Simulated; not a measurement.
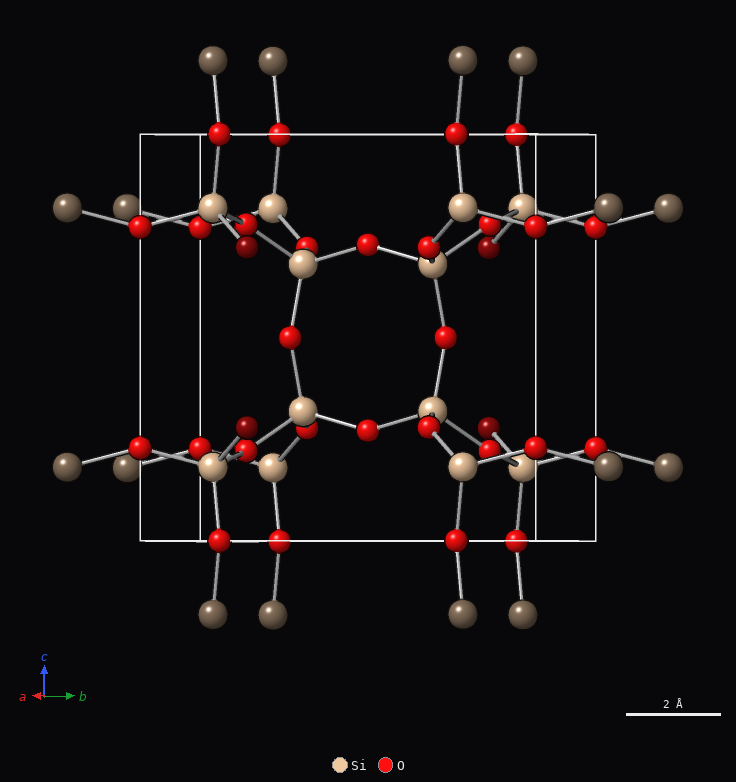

The input geometry (ball-and-stick view of the cell of the calculation, seen at an oblique angle; neighbours outside the cell are drawn fainter). Near neighbours in the crystal (not all of them lie inside the picture): Si has 4 O at 1.61 Å; O has 2 Si at 1.61 Å.

**Field-gradient calculation, with input and output: SiO$_{2}$ (part 1 of 2)**

- system: SiO$_{2}$ (Pnnm, 24 atoms in the cell)
- method: DFT, PBE, plane waves, PAW, no spin polarisation

The structure derives from a Materials Project entry. Figures and captions count atoms from 1; the log counts them from 0 in places.

### What the program printed
```
Engine: dft, x86_64-unknown-linux-gnu
Pseudopotentials: kind: paw
Pseudopotential: Si, paw, valence charge 4, recommended cutoff 420 eV (normal), Si.paw
Pseudopotential: O, paw, valence charge 6, recommended cutoff 420 eV (normal), O.paw
Functional definition: PBE
  parameter kappa = 0.804
  parameter beta = 0.06672455060314922
  exchange = pbe_x(kappa = kappa, mu = beta*pi^2/3)
  correlation = pbe_c(beta = beta)
Crystal: 24 atoms, lattice volume = 376.128 Å³
Basis set: ecut = 420 eV, 7373 PW (Γ)
Bands: 88, of which v1, the nominal top of the filled ones, is band 64 counted from 1 (63 counted from 0)
Symmetry: 8 space group operations
Space group: Pnnm (ITA 58), of the structure as read, at distance tolerance 7.2e-5 Å
k-points: 12 of 45
Non-local potential: Si, projectors of the file, l = 0: 2, l = 1: 2, l = 2: 2
Non-local potential: O, projectors of the file, l = 0: 2, l = 1: 2, l = 2: 1
PAW form: soft (Blöchl's): semilocal exchange-correlation on the pseudo side does not see the compensation charge
PAW one-centre angular grid: Si, 110 points (default); XC on 64 Gauss nodes
PAW one-centre angular grid: O, 110 points (default); XC on 64 Gauss nodes
Initial density: superposition of atomic densities (chi_scale 0, normalization cell)
Initial wavefunctions: pseudopotential atomic-orbital guess
Functional: x = pbe(κ = 0.804, μ = 0.2195149727645171), c = pbe(β = 0.06672455060314922)
SCF iter   1: F=—  HF=-14218.316411 eV  |F-HF|=—  |Δ(HF+E_count)|=         —  Δρ=1.56e-1  dr2=8.22e1  ethr=3.10e-3  ⟨swp⟩=6.0  Hψ=4667  notcnv=0  defer=76
preconditioner: auto → Resta (q_TF=auto, 2.280 Å⁻¹)  ε∞=2.4  [insulator: Δε(μ)=8.075 eV  Ē_g=18.562 eV  σ=0.020 eV  W_gap=1.00  n_scr=74 (ndim 8)  ℏωp=21.7 eV  f_vac=0.173  D(μ)=0.00/eV (n_scr^D=0)  ε∞_Penn≈2.4]
SCF iter   2: F=—  HF=-14193.012102 eV  |F-HF|=—  |Δ(HF+E_count)|=    2.53e1  Δρ=4.94e-2  dr2=3.40e0  ethr=3.10e-3  ⟨swp⟩=4.0  Hψ=2743  notcnv=0  defer=211
SCF iter   3: F=—  HF=-14192.625266 eV  |F-HF|=—  |Δ(HF+E_count)|=   3.87e-1  Δρ=2.33e-2  dr2=1.10e0  ethr=2.65e-3  ⟨swp⟩=2.0  Hψ=1295  notcnv=0  defer=217
SCF iter   4: F=—  HF=-14192.605161 eV  |F-HF|=—  |Δ(HF+E_count)|=   2.01e-2  Δρ=1.02e-2  dr2=2.08e-1  ethr=8.59e-4  ⟨swp⟩=2.2  Hψ=912  notcnv=0  defer=217
SCF iter   5: F=—  HF=-14192.600107 eV  |F-HF|=—  |Δ(HF+E_count)|=   5.05e-3  Δρ=2.39e-3  dr2=1.50e-2  ethr=1.62e-4  ⟨swp⟩=3.8  Hψ=1477  notcnv=0  defer=217
SCF iter   6: F=—  HF=-14192.598311 eV  |F-HF|=—  |Δ(HF+E_count)|=   1.80e-3  Δρ=3.52e-4  dr2=5.27e-4  ethr=1.17e-5  ⟨swp⟩=3.2  Hψ=1482  notcnv=0  defer=217
SCF iter   7: F=—  HF=-14192.598177 eV  |F-HF|=—  |Δ(HF+E_count)|=   1.34e-4  Δρ=6.77e-5  dr2=1.49e-5  ethr=4.12e-7  ⟨swp⟩=2.0  Hψ=1590  notcnv=0  defer=217
SCF iter   8: F=—  HF=-14192.598102 eV  |F-HF|=—  |Δ(HF+E_count)|=   7.51e-5  Δρ=1.42e-5  dr2=7.22e-7  ethr=1.17e-8  ⟨swp⟩=2.6  Hψ=1754  notcnv=0  defer=217
SCF iter   9: F=—  HF=-14192.598102 eV  |F-HF|=—  |Δ(HF+E_count)|=   2.23e-8  Δρ=1.38e-5  dr2=5.23e-7  ethr=7.81e-11  ⟨swp⟩=21.7  Hψ=10832  notcnv=0
SCF iter  10: F=-14192.598101 eV  HF=-14192.598101 eV  |F-HF|=9.43e-9  |Δ(HF+E_count)|=   1.34e-7  Δρ=1.55e-6  dr2=8.37e-9  ethr=7.81e-11  ⟨swp⟩=8.1  Hψ=7467  notcnv=0
SCF 1 converged in 10 iterations: F = -14192.598101 eV  dr2 = 8.37e-9
  greatest PAW one-centre occupation: 0.862 electrons in one spin orbital (limit 2), on the O atom at site 23 (counted from 0), in its partial waves of l = 0
```

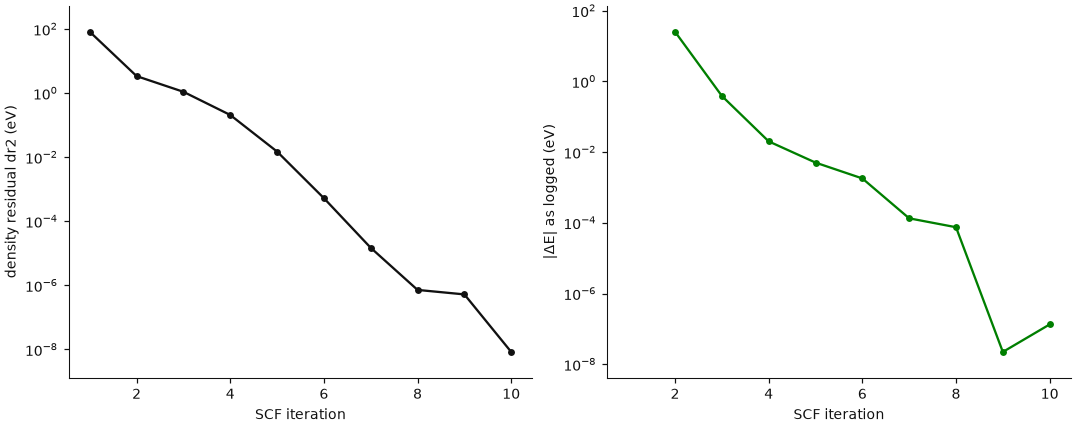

Convergence of the self-consistent field: density residual dr2 and size of the energy change against the SCF iteration. The residual falls at every step.

```
SCF converged after 10 iterations
Free energy (F): -14192.598101 eV
Harris-Foulkes:  -14192.598101 eV  (|F-HF|=9.43e-9)
Internal energy: -14192.598101 eV  (E = F + TS)
E sigma→0 (E₀):  -14192.598101 eV
Fermi energy:    3.471410 eV
--- Per-component energies (eV) ---
  E_band       = -805.417991
  E_kinetic    = 3225.107760
  E_local      = -10046.581814  (includes V_loc(G=0)·N_el)
  E_nonlocal   = 963.025008
  E_hartree    = 3782.421938
  E_xc         = -1634.750066
  E_vxc        = -1897.470436  (∫ρ·V_xc dr)
  E_paw        = -6651.467759  (= ΣΔE_a)
  E_vpaw       = -614.387572  (= ΣTr[D̂ρ^β])
  E_aug_tail   = 0.041806  (compensation charges beyond the density's cutoff)
  E_ewald      = -3830.394974
  E_smearing   = -0.000000  (= −TS)
  E_closure    = 0.000000  (closes the sum)
  Σ components = -14192.598101   (vs F -14192.598101, Δ=0.00e0)
--- Forces (eV/Å), atoms counted from 1 ---
  atom   1  Si     0.02564997     0.00606700    -0.02469676
  atom   2  Si    -0.02564997    -0.00606700    -0.02469676
  atom   3  Si     0.02564997    -0.00606700     0.02469676
  atom   4  Si     0.02564997     0.00606700     0.02469676
  atom   5  Si    -0.02564997    -0.00606700     0.02469676
  atom   6  Si     0.02564997    -0.00606700    -0.02469676
  atom   7  Si    -0.02564997     0.00606700     0.02469676
  atom   8  Si    -0.02564997     0.00606700    -0.02469676
  atom   9  O     -0.14255238    -0.15616636    -0.00000000
  atom  10  O      0.00000000    -0.00000000    -0.28834334
  atom  11  O     -0.14255238     0.15616636     0.00000000
  atom  12  O      0.14255238     0.15616636     0.00000000
  atom  13  O     -0.17221316     0.20078785    -0.12925481
  atom  14  O      0.17221316    -0.20078785    -0.12925481
  atom  15  O      0.00000000    -0.00000000    -0.28834334
  atom  16  O     -0.17221316    -0.20078785    -0.12925481
  atom  17  O      0.17221316     0.20078785    -0.12925481
  atom  18  O      0.00000000     0.00000000     0.28834334
  atom  19  O      0.17221316     0.20078785     0.12925481
  atom  20  O     -0.17221316     0.20078785     0.12925481
  atom  21  O     -0.17221316    -0.20078785     0.12925481
  atom  22  O      0.14255238    -0.15616636    -0.00000000
  atom  23  O      0.00000000     0.00000000     0.28834334
  atom  24  O      0.17221316    -0.20078785     0.12925481
  max |Σ_I F_I| component: 5.55e-17 eV/Å
--- Stress (GPa, compression-positive) ---
        4.319566       0.000000      -0.000000
        0.000000       4.307885       0.000000
       -0.000000       0.000000       4.185027
  P = ⅓ Tr σ = 4.2708 GPa (42.708 kbar)
--- PAW observables at the nuclei: V_zz in 10²¹ V/m², potentials from the cell's mean, atoms counted from 1 ---
  atom   1  Si V_zz =    +0.505811   η = 0.9714   by run symmetry: allowed
            electrostatic potential = -1352.879940 V   contact ρ = 12801.122607 e/Å³
  atom   2  Si V_zz =    +0.505811   η = 0.9714   by run symmetry: allowed
            electrostatic potential = -1352.879940 V   contact ρ = 12801.122607 e/Å³
  atom   3  Si V_zz =    +0.505811   η = 0.9714   by run symmetry: allowed
            electrostatic potential = -1352.879940 V   contact ρ = 12801.122607 e/Å³
  atom   4  Si V_zz =    +0.505811   η = 0.9714   by run symmetry: allowed
            electrostatic potential = -1352.879940 V   contact ρ = 12801.122607 e/Å³
  atom   5  Si V_zz =    +0.505811   η = 0.9714   by run symmetry: allowed
            electrostatic potential = -1352.879940 V   contact ρ = 12801.122607 e/Å³
  atom   6  Si V_zz =    +0.505811   η = 0.9714   by run symmetry: allowed
            electrostatic potential = -1352.879940 V   contact ρ = 12801.122607 e/Å³
  atom   7  Si V_zz =    +0.505811   η = 0.9714   by run symmetry: allowed
            electrostatic potential = -1352.879940 V   contact ρ = 12801.122607 e/Å³
  atom   8  Si V_zz =    +0.505811   η = 0.9714   by run symmetry: allowed
            electrostatic potential = -1352.879940 V   contact ρ = 12801.122607 e/Å³
  atom   9  O  V_zz =    +9.647928   η = 0.1255   by run symmetry: allowed   C_q = -5.9675 MHz
            electrostatic potential = -617.178248 V   contact ρ = 2153.170776 e/Å³
  atom  10  O  V_zz =    +9.499357   η = 0.0947   by run symmetry: allowed   C_q = -5.8756 MHz
            electrostatic potential = -617.208591 V   contact ρ = 2153.310228 e/Å³
  atom  11  O  V_zz =    +9.647928   η = 0.1255   by run symmetry: allowed   C_q = -5.9675 MHz
            electrostatic potential = -617.178248 V   contact ρ = 2153.170776 e/Å³
  atom  12  O  V_zz =    +9.647928   η = 0.1255   by run symmetry: allowed   C_q = -5.9675 MHz
            electrostatic potential = -617.178248 V   contact ρ = 2153.170776 e/Å³
  atom  13  O  V_zz =    +9.184955   η = 0.2216   by run symmetry: allowed   C_q = -5.6811 MHz
            electrostatic potential = -617.212777 V   contact ρ = 2153.557022 e/Å³
  atom  14  O  V_zz =    +9.184955   η = 0.2216   by run symmetry: allowed   C_q = -5.6811 MHz
            electrostatic potential = -617.212777 V   contact ρ = 2153.557022 e/Å³
  atom  15  O  V_zz =    +9.499357   η = 0.0947   by run symmetry: allowed   C_q = -5.8756 MHz
            electrostatic potential = -617.208591 V   contact ρ = 2153.310228 e/Å³
  atom  16  O  V_zz =    +9.184955   η = 0.2216   by run symmetry: allowed   C_q = -5.6811 MHz
            electrostatic potential = -617.212777 V   contact ρ = 2153.557022 e/Å³
  atom  17  O  V_zz =    +9.184955   η = 0.2216   by run symmetry: allowed   C_q = -5.6811 MHz
            electrostatic potential = -617.212777 V   contact ρ = 2153.557022 e/Å³
  atom  18  O  V_zz =    +9.499357   η = 0.0947   by run symmetry: allowed   C_q = -5.8756 MHz
            electrostatic potential = -617.208591 V   contact ρ = 2153.310228 e/Å³
  atom  19  O  V_zz =    +9.184955   η = 0.2216   by run symmetry: allowed   C_q = -5.6811 MHz
            electrostatic potential = -617.212777 V   contact ρ = 2153.557022 e/Å³
  atom  20  O  V_zz =    +9.184955   η = 0.2216   by run symmetry: allowed   C_q = -5.6811 MHz
            electrostatic potential = -617.212777 V   contact ρ = 2153.557022 e/Å³
  atom  21  O  V_zz =    +9.184955   η = 0.2216   by run symmetry: allowed   C_q = -5.6811 MHz
            electrostatic potential = -617.212777 V   contact ρ = 2153.557022 e/Å³
  atom  22  O  V_zz =    +9.647928   η = 0.1255   by run symmetry: allowed   C_q = -5.9675 MHz
            electrostatic potential = -617.178248 V   contact ρ = 2153.170776 e/Å³
  atom  23  O  V_zz =    +9.499357   η = 0.0947   by run symmetry: allowed   C_q = -5.8756 MHz
            electrostatic potential = -617.208591 V   contact ρ = 2153.310228 e/Å³
  atom  24  O  V_zz =    +9.184955   η = 0.2216   by run symmetry: allowed   C_q = -5.6811 MHz
            electrostatic potential = -617.212777 V   contact ρ = 2153.557022 e/Å³
--- Band table (eV; the first three rows and the last of 12) ---
  k-point 0: bands = ["-18.8039", "-18.3745", "-18.3693", "-17.9254", "-17.9235", "-17.3475", "-17.3391", "-16.7685", "-16.7324", "-16.7141", "-16.7123", "-16.7083", "-16.7057", "-16.6982", "-16.6905", "-16.6890", "-8.8854", "-7.8552", "-7.8201", "-6.7072", "-6.6570", "-5.8485", "-5.6867", "-5.1331", "-5.0310", "-5.0109", "-4.9763", "-4.7939", "-4.7880", "-4.6848", "-4.4862", "-4.4499", "-2.6332", "-2.6014", "-2.2936", "-2.2725", "-2.1645", "-2.1108", "-1.8056", "-1.6136", "-1.5996", "-1.5580", "-1.4292", "-1.2599", "-1.2123", "-1.1855", "-1.1730", "-1.1373", "-1.0546", "-0.9990", "-0.8457", "-0.7890", "-0.7548", "-0.5873", "-0.5083", "-0.3387", "-0.2135", "-0.1841", "-0.1606", "0.1144", "0.2619", "0.3079", "0.4886", "0.5679", "6.3001", "8.5303", "8.5555", "8.8165", "9.0628", "9.6004", "9.8213", "9.9358", "10.0435", "10.1680", "10.2674", "10.5346", "10.6101", "10.7248", "10.7953", "10.9073", "10.9379", "11.0329", "11.0713", "11.5777", "12.0917", "12.1067", "12.1599", "12.1721"]
  k-point 1: bands = ["-18.7320", "-18.5394", "-18.2927", "-18.0893", "-17.7265", "-17.4604", "-17.1303", "-16.8374", "-16.7541", "-16.7351", "-16.7133", "-16.7043", "-16.7039", "-16.7009", "-16.6949", "-16.6928", "-8.6853", "-8.2002", "-7.6216", "-7.1158", "-6.3539", "-5.9155", "-5.5143", "-5.1570", "-5.0312", "-4.9443", "-4.8879", "-4.8346", "-4.7358", "-4.7091", "-4.6085", "-4.5406", "-2.6047", "-2.5945", "-2.1696", "-2.1234", "-2.0839", "-2.0555", "-1.7922", "-1.7095", "-1.6648", "-1.5820", "-1.4737", "-1.3956", "-1.3232", "-1.2729", "-1.1834", "-1.1256", "-1.1083", "-0.9570", "-0.9356", "-0.8704", "-0.6508", "-0.4641", "-0.4563", "-0.4560", "-0.1363", "-0.0813", "-0.0033", "0.0674", "0.2194", "0.3671", "0.3989", "0.4964", "6.6702", "7.5831", "8.8171", "9.0352", "9.3333", "9.4211", "9.7044", "9.9161", "9.9924", "10.0274", "10.0758", "10.4966", "10.8941", "10.9100", "10.9673", "11.0023", "11.1424", "11.2173", "11.3004", "11.6452", "11.8623", "12.0489", "12.1454", "12.1487"]
  k-point 2: bands = ["-18.7316", "-18.5372", "-18.2973", "-18.0922", "-17.7227", "-17.4532", "-17.1346", "-16.8374", "-16.7513", "-16.7278", "-16.7221", "-16.7107", "-16.7058", "-16.7043", "-16.6901", "-16.6894", "-8.6762", "-8.1730", "-7.6446", "-7.1150", "-6.3889", "-6.0215", "-5.3870", "-5.0816", "-5.0594", "-5.0319", "-4.9585", "-4.8422", "-4.7070", "-4.7011", "-4.5445", "-4.4926", "-2.5985", "-2.5952", "-2.2618", "-2.2339", "-2.0731", "-1.9509", "-1.7340", "-1.7160", "-1.6927", "-1.5614", "-1.3769", "-1.3694", "-1.2911", "-1.2347", "-1.2326", "-1.1454", "-1.0911", "-0.9672", "-0.9002", "-0.8088", "-0.8084", "-0.6415", "-0.3480", "-0.2352", "-0.2271", "-0.1381", "0.0397", "0.0488", "0.1429", "0.2955", "0.3738", "0.5409", "6.6641", "7.5724", "8.8496", "9.0752", "9.4039", "9.5163", "9.7488", "10.0639", "10.0826", "10.1337", "10.3747", "10.5086", "10.5221", "10.7519", "10.7836", "10.9932", "11.1535", "11.2718", "11.3763", "11.5039", "11.9399", "11.9411", "12.0034", "12.0625"]
  k-point 11: bands = ["-18.4211", "-18.3556", "-18.0344", "-17.9617", "-17.7905", "-17.7067", "-17.3851", "-17.2946", "-16.7702", "-16.7675", "-16.7391", "-16.7370", "-16.7365", "-16.7342", "-16.7133", "-16.7106", "-7.9885", "-7.8413", "-7.1500", "-7.0020", "-6.7218", "-6.5987", "-5.5872", "-5.4748", "-4.9035", "-4.8735", "-4.6237", "-4.5888", "-4.5378", "-4.4912", "-4.3238", "-4.2770", "-2.6105", "-2.5757", "-2.4067", "-2.3470", "-2.2126", "-2.1290", "-2.0575", "-2.0089", "-1.7996", "-1.7409", "-1.4882", "-1.4672", "-1.4264", "-1.3119", "-1.2606", "-1.2258", "-1.1309", "-1.0581", "-0.8937", "-0.8576", "-0.7344", "-0.7210", "-0.3770", "-0.3239", "-0.1846", "-0.1638", "-0.0810", "0.0070", "0.1748", "0.2101", "0.4198", "0.4536", "8.1894", "8.7219", "8.8959", "9.1631", "9.3407", "9.5032", "9.6468", "9.7929", "10.1254", "10.2139", "10.4967", "10.5783", "10.6243", "10.6658", "10.7592", "10.7713", "10.8255", "10.9666", "11.1145", "11.1952", "11.5707", "11.7450", "11.8754", "12.0056"]
--- Löwdin populations: 24 sites ---
  site symbol       q [e]
     0     Si      2.1823
     1     Si      2.1823
     2     Si      2.1823
     3     Si      2.1823
     4     Si      2.1823
     5     Si      2.1823
     6     Si      2.1823
     7     Si      2.1823
     8      O      6.8024
     9      O      6.7986
    10      O      6.8024
    11      O      6.8024
    12      O      6.7972
    13      O      6.7972
    14      O      6.7986
    15      O      6.7972
    16      O      6.7972
    17      O      6.7986
    18      O      6.7972
    19      O      6.7972
    20      O      6.7972
    21      O      6.8024
    22      O      6.7986
    23      O      6.7972
  spilling = 0.013751 (of n_electrons = 128.000000)
```

The run behind this (24 atoms in its input) needed 55 s of wall time on one thread of Intel Xeon Platinum 8175M (Skylake/Cascade Lake). The command was `dft run input.yaml --threads 1 --pin off --max-ram 2560MiB --backend cpu --events-out ev --progress --plain --runs-dir out`. The host was shared, and the program was a development build.
